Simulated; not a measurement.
System: YbMg₂Bi₂.

Input file:

```
crystal:
  lattice:
    - [4.7410931175, 0.0, 0.0]
    - [-2.3705465588, 4.1059070815, 0.0]
    - [0.0, 0.0, 7.6200995383]
  atoms:
    - { symbol: Yb, position: [0.0, 0.0, 0.0262463763] }
    - { symbol: Mg, position: [0.6666666667, 0.3333333333, 0.630214446] }
    - { symbol: Mg, position: [0.3333333333, 0.6666666667, 0.369785554] }
    - { symbol: Bi, position: [0.6666666667, 0.3333333333, 0.2392321594] }
    - { symbol: Bi, position: [0.3333333333, 0.6666666667, 0.7607678406] }
basis:
  ecutwfc: 500
  ecutrho_ratio: 4
kpoints:
  mp_grid: { grid: [8, 8, 4] }
hamiltonian:
  xc: r2scan
scf:
  occupations: { method: gaussian, width: 0.05 }
output:
  forces: true
  stress: true
  eigenvalues: true
  write_density: true
  write_potential: true
  elf: true
  volumetric_format: npy
```

Run with:

```sh
dft run input.yaml --threads 4 --pin off --max-ram 7168MiB --backend cpu --events-out ev --progress --plain --runs-dir out
```

Below, planes, directions and counts refer to the conventional cell (a = 4.74 Å, b = 4.74 Å, c = 7.62 Å, α = 90.00°, β = 90.00°, γ = 120.00°).

Space group P3m1; started from the YbMg2Bi2 prototype; changed on purpose from its base cell (atom 1 (Yb) moved 0.2 A along z); not relaxed (largest force 0.8 eV/Å); computed without spin polarisation; no Hubbard U on the f states and no spin–orbit coupling.

Computed with DFT r2SCAN, scalar-relativistic, plane waves, PAW.

### Predict the valence pseudo-density and electron localisation function between the atoms.

Mg–Bi (2.91 Å): ρ is about 0.26 e/Å³ halfway; the ELF peaks at about 0.70 in the valence shell of Bi, 1.5 Å from its nucleus, and is about 0.70 at the midpoint.
Yb–Bi (3.18 Å): ρ is about 0.19 e/Å³ halfway, with its minimum of 0.17 e/Å³ about 1.4 Å from Yb; the ELF peaks at about 0.55 in the valence shell of Bi, 1.4 Å from its nucleus, and drops to about 0.10 between the two atoms (no localised pair shows between them).
Mg–Bi (2.98 Å): ρ is about 0.24 e/Å³ halfway, with its minimum of 0.15 e/Å³ about 1.1 Å from Mg; the ELF peaks at about 0.65 in the valence shell of Bi, 1.6 Å from its nucleus, and is about 0.65 at the midpoint.
Yb–Bi (3.40 Å): ρ at the midpoint is about 0.14 e/Å³, with its minimum of 0.12 e/Å³ about 1.5 Å from Yb; the ELF peaks at about 0.60 in the valence shell of Bi, 1.4 Å from its nucleus, and drops to about 0.05 between the two atoms: no localised pair shows between them.

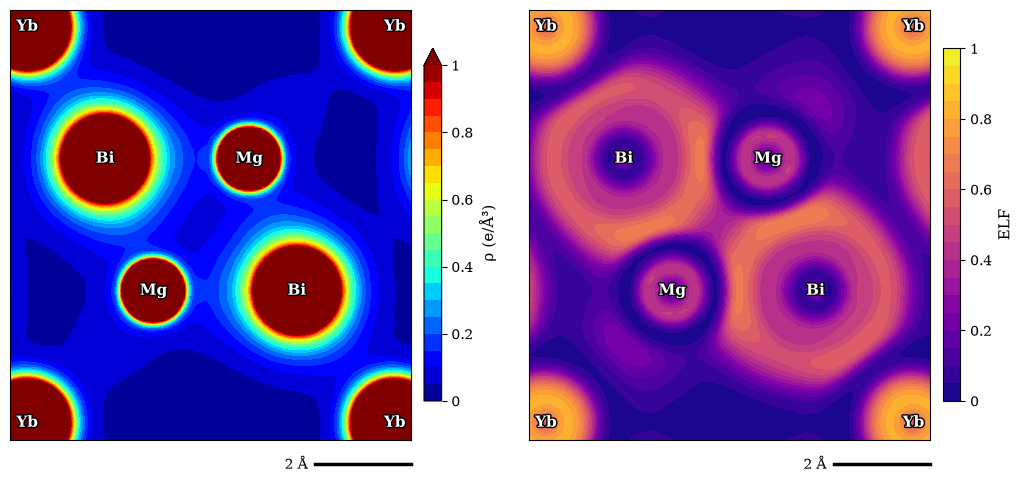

Computed valence pseudo-density and electron localisation function on the (110) plane of the conventional cell, in this order. 

Core electrons are frozen (PAW), and the valence fields are smoothed inside the atomic spheres.

Cost: the r2SCAN single point behind this (5 atoms in its input) took 6.4 s (wall time) on 4 threads of AMD EPYC 9R45 (Zen 5), with a peak memory of 0.91 GiB. The host was shared with other jobs. The program was a development build.
